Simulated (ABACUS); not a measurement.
**Single-point calculation, with input and output: MoTe2 (part 1 of 3)**

- system: MoTe2 (P1, 6 atoms in the cell)
- method: Kohn-Sham DFT of a periodic cell, PBEsol, PseudoDojo NC SR 0.4.1 PBEsol standard, no spin polarisation (ABACUS 3.10.1)

The structure derives from an entry of the Crystallography Open Database. It belongs to a series of runs on one base structure; here: atoms moved at random by about 0.05 A.

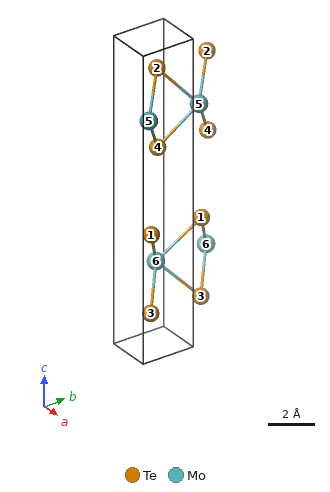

The input geometry (ball-and-stick view of the cell of the calculation, repeated 1 × 2 × 1, seen slightly off an axis; atoms are numbered from 1 in the order of the input). An atom can appear more than once, as a periodic image.

Summary

```tsv
quantity	value
outcome	converged
space group (tolerance 0.01 Å)	P1 (1)
electrons treated	92
free energy	−15220.0097 eV
Fermi energy	13.038 eV
gap on the k-point mesh	0.71 eV
pressure	0.33 GPa
largest force (length of the vector)	1.321 eV/Å
hardware	4 threads of AMD EPYC (Zen 3), 32 GiB of memory available, shared host
```

Input
```
INPUT_PARAMETERS
suffix              Te2Mo
calculation         scf
basis_type          pw
pseudo_dir          ./
symmetry            1
dft_functional      pbesol
ecutwfc             83
pseudo_rcut         7
nspin               1
nbands              56
ks_solver           dav
smearing_method     fd
smearing_sigma      0.00367493
scf_thr             1e-08
scf_nmax            100
mixing_type         broyden
mixing_beta         0.7
cal_force           1
cal_stress          1
kpar                4
```

File STRU
```
ATOMIC_SPECIES
Te 127.6000 Te.upf
Mo 95.9500 Mo.upf

LATTICE_CONSTANT
1.8897261246

LATTICE_VECTORS
3.5182000000 0.0000000000 0.0000000000
-1.7591000000 3.0468505756 0.0000000000
0.0000000000 0.0000000000 13.9736000000

ATOMIC_POSITIONS
Direct

Te
0.0
4
0.6822110000 0.3500440000 0.3794080000 1 1 1
0.3326170000 0.6686400000 0.8801280000 1 1 1
0.6757690000 0.3414140000 0.1238430000 1 1 1
0.3448300000 0.6749580000 0.6230410000 1 1 1

Mo
0.0
2
0.6528290000 0.3186500000 0.7488880000 1 1 1
0.3194740000 0.6567010000 0.2524740000 1 1 1
```

File KPT
```
K_POINTS
0
Gamma
9 9 2 0 0 0
```

Run as:
```bash
OMP_NUM_THREADS=1 mpirun -np 4 abacus > log
```

What the program printed
```
ABACUS v3.10.1

               Atomic-orbital Based Ab-initio Computation at UStc

 ------------------------------------------------------------------------------------

 READING GENERAL INFORMATION
                           global_out_dir = OUT.Te2Mo/
                           global_in_card = INPUT
                               pseudo_dir = ./
                              orbital_dir =
                                    DSIZE = 4
                                    GSIZE = 1

 READING UNITCELL INFORMATION
                                    ntype = 2
                  lattice constant (Bohr) = 1.88973
              lattice constant (Angstrom) = 1

 READING ATOM TYPE 1
                               atom label = Te
                      L=0, number of zeta = 1
                      L=1, number of zeta = 1
                      L=2, number of zeta = 1
             number of atom for this type = 4

 READING ATOM TYPE 2
                               atom label = Mo
                      L=0, number of zeta = 1
                      L=1, number of zeta = 1
                      L=2, number of zeta = 1
             number of atom for this type = 2

                        TOTAL ATOM NUMBER = 6
DIRECT COORDINATES
    atom                   x                   y                   z     mag                  vx                  vy                  vz
taud_Te1            0.6822110000        0.3500440000        0.3794080000  0.0000        0.0000000000        0.0000000000        0.0000000000
taud_Te2            0.3326170000        0.6686400000        0.8801280000  0.0000        0.0000000000        0.0000000000        0.0000000000
taud_Te3            0.6757690000        0.3414140000        0.1238430000  0.0000        0.0000000000        0.0000000000        0.0000000000
taud_Te4            0.3448300000        0.6749580000        0.6230410000  0.0000        0.0000000000        0.0000000000        0.0000000000
taud_Mo1            0.6528290000        0.3186500000        0.7488880000  0.0000        0.0000000000        0.0000000000        0.0000000000
taud_Mo2            0.3194740000        0.6567010000        0.2524740000  0.0000        0.0000000000        0.0000000000        0.0000000000

                          Volume (Bohr^3) = 1010.83
                             Volume (A^3) = 149.789

 Lattice vectors: (Cartesian coordinate: in unit of a_0)
              +3.5182                  +0                  +0
              -1.7591            +3.04685                  +0
                   +0                  +0            +13.9736
 Reciprocal vectors: (Cartesian coordinate: in unit of 2 pi/a_0)
            +0.284236           +0.164104                  -0
                   -0           +0.328208                  -0
                   +0                  -0          +0.0715635
 The esolver type has been set to : ksdft_pw

                PAO radial cut off (Bohr) = 7

 Read in pseudopotential file is Te.upf
                     pseudopotential type = NC
          exchange-correlation functional = PBESOL
                 nonlocal core correction = 1
                        valence electrons = 16
                                     lmax = 2
                           number of zeta = 3
                     number of projectors = 6
                           L of projector = 0
                           L of projector = 0
                           L of projector = 1
                           L of projector = 1
                           L of projector = 2
                           L of projector = 2
                PAO radial cut off (Bohr) = 7

 Read in pseudopotential file is Mo.upf
                     pseudopotential type = NC
          exchange-correlation functional = PBESOL
                 nonlocal core correction = 1
                        valence electrons = 14
                                     lmax = 2
                           number of zeta = 4
                     number of projectors = 6
                           L of projector = 0
                           L of projector = 0
                           L of projector = 1
                           L of projector = 1
                           L of projector = 2
                           L of projector = 2
     initial pseudo atomic orbital number = 56

 SETUP THE ELECTRONS NUMBER
            electron number of element Te = 16
      total electron number of element Te = 64
            electron number of element Mo = 14
      total electron number of element Mo = 28
            AUTOSET number of electrons:  = 92
                           occupied bands = 46
                                   NBANDS = 56
                                   NLOCAL = 54

%%%%%%%%%%%%%%%%%%%%%%%%%%%%%%%%%%%%%%%%%%%%%%%%%%%%%%%%%%%%%%%%%%%%%%%%%%%%%%%%%%%%%%%%%%%%%%%%%%%%%%%%%%
 Warning: the number of valence electrons in pseudopotential > 6 for Te: [Kr] 4d10 5s2 5p4
 Warning: the number of valence electrons in pseudopotential > 6 for Mo: [Kr] 4d5 5s1
 Pseudopotentials with additional electrons can yield (more) accurate outcomes, but may be less efficient.
 If you're confident that your chosen pseudopotential is appropriate, you can safely ignore this warning.
%%%%%%%%%%%%%%%%%%%%%%%%%%%%%%%%%%%%%%%%%%%%%%%%%%%%%%%%%%%%%%%%%%%%%%%%%%%%%%%%%%%%%%%%%%%%%%%%%%%%%%%%%%

 SETUP THE PLANE WAVE BASIS
 energy cutoff for charge/potential (unit:Ry) = 332
            fft grid for charge/potential = [ 40, 40, 160 ]
                        fft grid division = [ 1, 1, 1 ]
        big fft grid for charge/potential = [ 40, 40, 160 ]
                                     nbxx = 256000
                                     nrxx = 256000

 SETUP PLANE WAVES FOR CHARGE/POTENTIAL
                    number of plane waves = 103323
                         number of sticks = 1015

 PARALLEL PW FOR CHARGE/POTENTIAL
     PROC   COLUMNS(POT)             PW
        1           1015         103323
 --------------- sum -------------------
        1           1015         103323
                            number of |g| = 4749
                                  max |g| = 30.0273
                                  min |g| = 0

----------- Double Check Mixing Parameters Begin ------------
mixing_type: broyden
mixing_beta: 0.7
mixing_gg0: 1
mixing_gg0_min: 0.1
mixing_ndim: 8
----------- Double Check Mixing Parameters End ------------

 LATTICE VECTORS: (CARTESIAN COORDINATE: IN UNIT OF A0)
              +3.5182                  +0                  +0
              -1.7591            +3.04685                  +0
                   +0                  +0            +13.9736
                       right hand lattice = 1
                                   NORM_A = 3.5182
                                   NORM_B = 3.5182
                                   NORM_C = 13.9736
                           ALPHA (DEGREE) = 90
                           BETA  (DEGREE) = 90
                           GAMMA (DEGREE) = 120

 The lattice vectors have been changed (STRU_SIMPLE.cif)

(for optimal symmetric configuration:)
                             BRAVAIS TYPE = 4
                     BRAVAIS LATTICE NAME = 04. Hexagonal cell
                                    ibrav = 4
                                    IBRAV = 4
                                  BRAVAIS = HEXAGONAL CELL
                       LATTICE CONSTANT A = 3.5182
                                C/A RATIO = 3.9718
Original cell was already a primitive cell.
                        ROTATION MATRICES = 24
              PURE POINT GROUP OPERATIONS = 1
                   SPACE GROUP OPERATIONS = 1
                              POINT GROUP = C_1
               POINT GROUP IN SPACE GROUP = C_1

 SETUP K-POINTS
                                    nspin = 1
                   Input type of k points = Monkhorst-Pack(Gamma)
                                   nkstot = 162
                       right hand lattice = 1
(for reciprocal lattice: )
                             BRAVAIS TYPE = 4
                     BRAVAIS LATTICE NAME = 04. Hexagonal cell
                                    ibrav = 4
                       right hand lattice = 1
(for k-lattice: )
                             BRAVAIS TYPE = 4
                     BRAVAIS LATTICE NAME = 04. Hexagonal cell
                                    ibrav = 4
                       right hand lattice = 1
                        ROTATION MATRICES = 24
                               nkstot_ibz = 82
K-POINTS REDUCTION ACCORDING TO SYMMETRY
     IBZ    DIRECT_X    DIRECT_Y    DIRECT_Z  WEIGHT  ibz2bz
       1  0.00000000  0.00000000  0.00000000  0.0062       0
       2  0.11111111  0.00000000  0.00000000  0.0123       1
       3  0.22222222  0.00000000  0.00000000  0.0123       2
       4  0.33333333  0.00000000  0.00000000  0.0123       3
       5  0.44444444  0.00000000  0.00000000  0.0123       4
       6  0.00000000  0.11111111  0.00000000  0.0123       9
       7  0.11111111  0.11111111  0.00000000  0.0123      10
       8  0.22222222  0.11111111  0.00000000  0.0123      11
       9  0.33333333  0.11111111  0.00000000  0.0123      12
      10  0.44444444  0.11111111  0.00000000  0.0123      13
      11  0.44444444 -0.11111111  0.00000000  0.0123      14
      12  0.33333333 -0.11111111  0.00000000  0.0123      15
      13  0.22222222 -0.11111111  0.00000000  0.0123      16
      14 -0.11111111  0.11111111  0.00000000  0.0123      17
      15  0.00000000  0.22222222  0.00000000  0.0123      18
      16  0.11111111  0.22222222  0.00000000  0.0123      19
      17  0.22222222  0.22222222  0.00000000  0.0123      20
      18  0.33333333  0.22222222  0.00000000  0.0123      21
      19  0.44444444  0.22222222  0.00000000  0.0123      22
      20  0.44444444 -0.22222222  0.00000000  0.0123      23
      21  0.33333333 -0.22222222  0.00000000  0.0123      24
      22 -0.22222222  0.22222222  0.00000000  0.0123      25
      23 -0.11111111  0.22222222  0.00000000  0.0123      26
      24  0.00000000  0.33333333  0.00000000  0.0123      27
      25  0.11111111  0.33333333  0.00000000  0.0123      28
      26  0.22222222  0.33333333  0.00000000  0.0123      29
      27  0.33333333  0.33333333  0.00000000  0.0123      30
      28  0.44444444  0.33333333  0.00000000  0.0123      31
      29  0.44444444 -0.33333333  0.00000000  0.0123      32
      30 -0.33333333  0.33333333  0.00000000  0.0123      33
[... 52 further k points ...]

                               nkstot now = 82
[... K-POINTS DIRECT COORDINATES: 82 rows ...]

           k-point number in this process = 21
       minimum distributed K point number = 20
[... stars of the k points ...]

[... K-POINTS CARTESIAN COORDINATES: 21 rows ...]

[... K-POINTS DIRECT COORDINATES: 21 rows ...]

 SETUP PLANE WAVES FOR WAVE FUNCTIONS
     energy cutoff for wavefunc (unit:Ry) = 83
              fft grid for wave functions = [ 40, 40, 160 ]
                    number of plane waves = 15903
                         number of sticks = 295

 PARALLEL PW FOR WAVE FUNCTIONS
     PROC   COLUMNS(POT)             PW
        1            295          15903
 --------------- sum -------------------
        1            295          15903

 SETUP NONLOCAL PSEUDOPOTENTIALS IN PLANE WAVE BASIS
 Te non-local projectors:
 projector 1 L=0
 projector 2 L=0
 projector 3 L=1
 projector 4 L=1
 projector 5 L=2
 projector 6 L=2
 Mo non-local projectors:
 projector 1 L=0
 projector 2 L=0
 projector 3 L=1
 projector 4 L=1
 projector 5 L=2
 projector 6 L=2
      TOTAL NUMBER OF NONLOCAL PROJECTORS = 108

 Init Non-Local PseudoPotential table :
 Init Non-Local-Pseudopotential done.

                                     npwx = 12955

 Make real space PAO into reciprocal space.
       max mesh points in Pseudopotential = 701
     dq(describe PAO in reciprocal space) = 0.01
                                    max q = 1098

 number of pseudo atomic orbitals for Te is 3
WARNING: norm of atomic wavefunction # 2 of atomic type Te is 0.999977, renormalized
WARNING: norm of atomic wavefunction # 3 of atomic type Te is 0.99875, renormalized

 number of pseudo atomic orbitals for Mo is 4
WARNING: norm of atomic wavefunction # 3 of atomic type Mo is 0.999077, renormalized
WARNING: norm of atomic wavefunction # 4 of atomic type Mo is 0.989366, renormalized

 -------------------------------------------
 SELF-CONSISTENT
 -------------------------------------------
                                 init_chg = atomic

 PW ALGORITHM --------------- ION=   1  ELEC=   1--------------------------------

 Notice: Threshold on eigenvalues was too large.
 hsover_error=0.92 > DRHO=0.452234
 Origin diag ethr = 0.01
 New diag ethr = 0.000491558

 Density error is 0.452929400114
                          Error Threshold = 0.000491558348991
----------------------------------------------------------
     Energy           Rydberg                 eV
----------------------------------------------------------
 E_KohnSham     -1118.4617628586     -15217.4529700020
 E_Harris       -1125.3935117378     -15311.7642518644
 E_Fermi        0.9911711523         13.4855753649
----------------------------------------------------------

 PW ALGORITHM --------------- ION=   1  ELEC=   2--------------------------------

 Density error is 2.68305161956
                          Error Threshold = 0.000492314565341
----------------------------------------------------------
     Energy           Rydberg                 eV
----------------------------------------------------------
 E_KohnSham     -1118.2446021206     -15214.4983465824
 E_Harris       -1099.7676372121     -14963.1063420818
 E_Fermi        0.8999560866         12.2445307272
----------------------------------------------------------

 PW ALGORITHM --------------- ION=   1  ELEC=   3--------------------------------

 Density error is 0.176731588264
                          Error Threshold = 0.000492314565341
----------------------------------------------------------
     Energy           Rydberg                 eV
----------------------------------------------------------
 E_KohnSham     -1118.6338254093     -15219.7940011036
 E_Harris       -1123.6374597955     -15287.8719394643
 E_Fermi        0.9769234309         13.2917251700
----------------------------------------------------------

 PW ALGORITHM --------------- ION=   1  ELEC=   4--------------------------------

 Density error is 0.00217511160522
                          Error Threshold = 0.000192099552461
----------------------------------------------------------
     Energy           Rydberg                 eV
----------------------------------------------------------
 E_KohnSham     -1118.6490826526     -15220.0015865476
 E_Harris       -1118.9507904758     -15224.1065320756
 E_Fermi        0.9592637021         13.0514522327
----------------------------------------------------------

 PW ALGORITHM --------------- ION=   1  ELEC=   5--------------------------------

 Density error is 0.00219541889812
                          Error Threshold = 2.3642517448e-06
----------------------------------------------------------
     Energy           Rydberg                 eV
----------------------------------------------------------
 E_KohnSham     -1118.6494498930     -15220.0065831102
 E_Harris       -1118.5023258961     -15218.0048584394
 E_Fermi        0.9580022081         13.0342887273
----------------------------------------------------------

 PW ALGORITHM --------------- ION=   1  ELEC=   6--------------------------------

 Density error is 0.000113257710327
                          Error Threshold = 2.3642517448e-06
----------------------------------------------------------
     Energy           Rydberg                 eV
----------------------------------------------------------
 E_KohnSham     -1118.6496658449     -15220.0095212867
 E_Harris       -1118.5271336528     -15218.3423852858
 E_Fermi        0.9579703375         13.0338551055
----------------------------------------------------------

 PW ALGORITHM --------------- ION=   1  ELEC=   7--------------------------------

 Density error is 1.44360069228e-05
                          Error Threshold = 1.23106206877e-07
----------------------------------------------------------
     Energy           Rydberg                 eV
```
